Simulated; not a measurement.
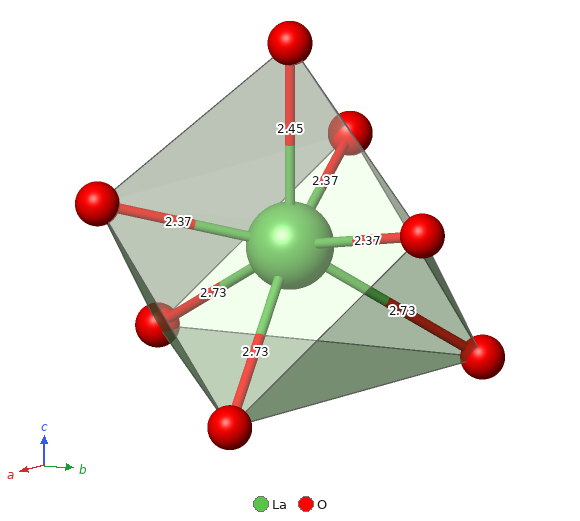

Coordination of La in La₂O₃ (P-3m1); bond lengths in Å. The shape measure S (0 to 100) is the computed least-squares distance from an ideal polyhedron; S = 0 means ideal. Source: the geometry relaxed with the program, DFT, r2SCAN, plane waves, PAW.

### What geometry does the central atom have?

LaO7: a slightly distorted capped octahedron (coordination number 7, S = 0.85; next best capped trigonal prism, S = 2.6).

### Is there a pattern of short and long bonds?

Yes, a 4 + 3 pattern: 4 short (2.39 Å on average) and 3 long (2.73 Å).

Cost: the r2SCAN relaxation behind this (15 atoms in its input) needed 82 s on one NVIDIA H100 GPU, with 2 threads of AMD EPYC 7R13 (Zen 3). The host was shared, so the time is rough. The program was a development build.
